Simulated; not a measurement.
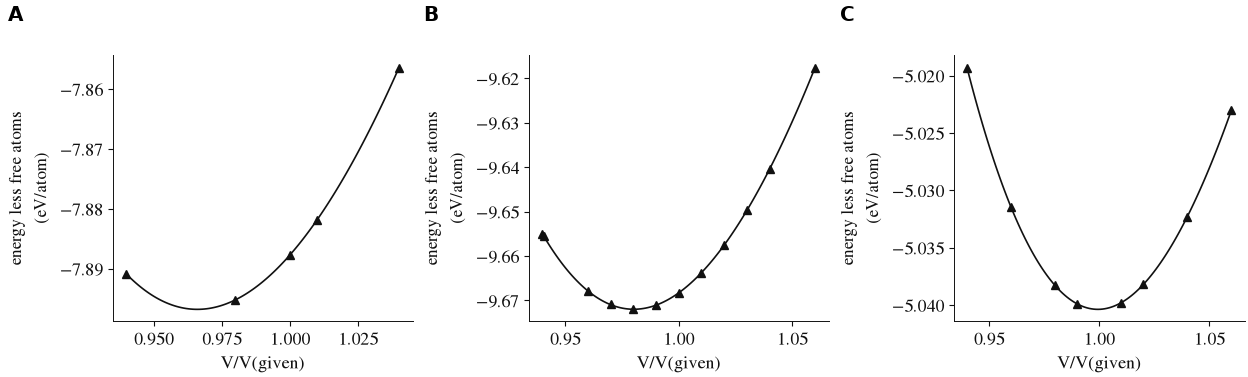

Each panel shows the energy less free atoms against V/V(given) for one of these solids: Hf, P6_3/mmc (No. 194), 22.4 Å³/atom; SnP, I4mm (No. 107), 21.9 Å³/atom; ZrC, Fm-3m (No. 225), 13.0 Å³/atom.

Method: periodic Kohn-Sham DFT of a crystal at fixed atoms, scaled to the stated factor times the given cell; pressure positive in compression, energy less spherical unpolarised free atoms. Level: PBEsol.

Match the panels to the solids.

Answer. A is Hf (energy less free atoms from −7.8952 eV/atom to −7.8564 eV/atom, V0 21.62 Å³/atom, B0 115 GPa); B is ZrC (energy less free atoms from −9.6720 eV/atom to −9.6176 eV/atom, V0 12.72 Å³/atom, B0 236 GPa); C is SnP (energy less free atoms from −5.0399 eV/atom to −5.0193 eV/atom, V0 21.87 Å³/atom, B0 77.6 GPa).

For Hf, limits of the calculation: no spin-orbit coupling on heavy atoms; the atomic fractions, and in a volume scan the shape, are frozen while scaling, which makes layered, chain and framework solids too stiff.

For SnP, limits of the calculation: the atomic fractions, and in a volume scan the shape, are frozen while scaling, which makes layered, chain and framework solids too stiff.

Timing: 25 timed runs behind this (inputs of 2 atoms) needed 12 to 47 s of wall time each (median 26 s), on one thread of Intel Xeon 6975P-C (Granite Rapids) or Intel Xeon Platinum 8488C (Sapphire Rapids). Launch command: `dft run input.yaml --threads 1 --pin off --max-ram 3072MiB --backend cpu --events-out ev --progress --plain --runs-dir out`. The hosts were shared, and the program was a development build.
